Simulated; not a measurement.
**WSi₆: geometry relaxation (part 3 of 3)**

WSi₆ (slab, 7 atoms in the cell); DFT PBEsol, scalar-relativistic, plane waves, PAW; cutoff 420 eV, 8×8×1 k-mesh, Gaussian smearing of 0.05 eV, collinear spins.

Geometry of the input (Å; fractional positions):
```
3.8417  0.0000  0.0000
0.0000  3.8417  0.0000
0.0000  0.0000  25.7913
Si 0.0000  0.5000  0.3296
Si 0.0000  0.0000  0.3822
Si 0.5000  0.0000  0.4349
Si 0.5000  0.5000  0.4873
Si 0.0000  0.5000  0.5400
Si 0.0000  0.0000  0.5916
W  0.1667  0.0000  0.6948
```

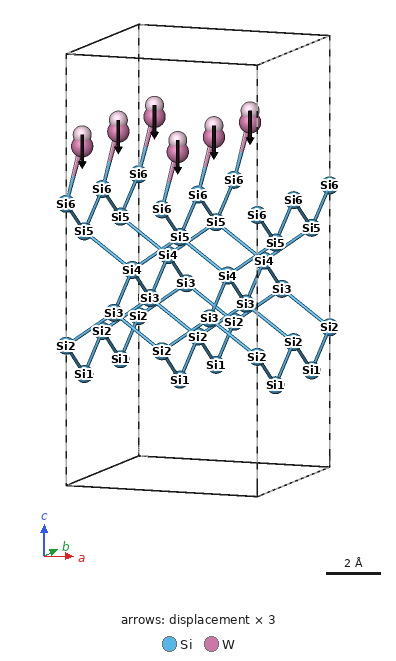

Start (faint) and end (solid) with the displacements as black arrows, magnified 3 times (ball-and-stick view of the 2 × 2 repeat of the cell, with the vacuum cut short, seen slightly off an axis). The run was cut off at its time limit before the relaxation converged, so the last structure is only a point on the way. After 3 geometry steps the energy has fallen by 0.618 eV per cell of the calculation. The largest force component left free by the constraints goes from 2.2 to 0.1 eV/Å. The largest move is that of W7, 0.44 Å. Si stays in place. The cell stays as it was. Among the contacts that change: Si6–W7 2.736 → 2.313 Å. (Atoms are counted from 1 in the order of the input.)

Trajectory as extended XYZ (Å, eV, eV/Å), 4 frames, from step=1 to step=4
```
7
Lattice="3.8417 0.0000 0.0000 0.0000 3.8417 0.0000 0.0000 0.0000 25.7913" Properties=species:S:1:pos:R:3:forces:R:3 step=1 energy=-13975.31882
Si    0.0000    1.9209    8.5000   -0.0326   0.0000   0.0848
Si    0.0000    0.0000    9.8583    0.0236   0.0000  -0.0405
Si    1.9209    0.0000   11.2165   -0.0053   0.0000  -0.0628
Si    1.9209    1.9209   12.5668    0.0362   0.0000  -0.1139
Si    0.0000    1.9209   13.9273   -0.0584   0.0000   0.3417
Si    0.0000    0.0000   15.2590    0.3098   0.0000   1.9410
W     0.6403    0.0000   17.9190   -0.2735   0.0000  -2.1504
7
Lattice="3.8417 0.0000 0.0000 0.0000 3.8417 0.0000 0.0000 0.0000 25.7913" Properties=species:S:1:pos:R:3:forces:R:3 step=2 energy=-13975.70529
Si    0.0000    1.9209    8.5000   -0.0247   0.0000   0.0970
Si    0.0000    0.0000    9.8583    0.0159   0.0000  -0.0434
Si    1.9209    0.0000   11.2165   -0.0085   0.0000  -0.0662
Si    1.9209    1.9209   12.5668    0.0346   0.0000  -0.1045
Si    0.0000    1.9209   13.9273   -0.0945   0.0000   0.2646
Si    0.0000    0.0000   15.2590    0.2056   0.0000   1.5739
W     0.6403    0.0000   17.7240   -0.1285   0.0000  -1.7220
7
Lattice="3.8417 0.0000 0.0000 0.0000 3.8417 0.0000 0.0000 0.0000 25.7913" Properties=species:S:1:pos:R:3:forces:R:3 step=3 energy=-13975.92925
Si    0.0000    1.9209    8.5000   -0.0145   0.0000   0.1016
Si    0.0000    0.0000    9.8583    0.0065   0.0000  -0.0423
Si    1.9209    0.0000   11.2165   -0.0109   0.0000  -0.0747
Si    1.9209    1.9209   12.5668    0.0255   0.0000  -0.0762
Si    0.0000    1.9209   13.9273   -0.1222   0.0000   0.1345
Si    0.0000    0.0000   15.2590   -0.1738   0.0000   0.3360
W     0.6403    0.0000   17.5290    0.2900   0.0000  -0.3752
7
Lattice="3.8417 0.0000 0.0000 0.0000 3.8417 0.0000 0.0000 0.0000 25.7913" Properties=species:S:1:pos:R:3:forces:R:3 step=4 energy=-13975.93657
Si    0.0000    1.9209    8.5000   -0.0067   0.0000   0.0887
Si    0.0000    0.0000    9.8583   -0.0001   0.0000  -0.0252
Si    1.9209    0.0000   11.2165   -0.0095   0.0000  -0.0940
Si    1.9209    1.9209   12.5668    0.0164   0.0000  -0.0435
Si    0.0000    1.9209   13.9273   -0.1221   0.0000   0.0703
Si    0.0000    0.0000   15.2590   -0.3162   0.0000  -0.0970
W     0.6403    0.0000   17.4816    0.4383   0.0000   0.1013
```

Outcome

```csv
quantity,value
outcome,stopped at the time limit
wall time,15 min
peak memory,0.83 GiB
```

Diagnosis

The run was cut off by its time limit, so the output is incomplete. The program warns: a screening estimate came out negative during mixing.

Hardware: one thread of Intel Xeon at 2.5 GHz (Skylake/Cascade Lake). The host was shared with other jobs. The program was a development build.
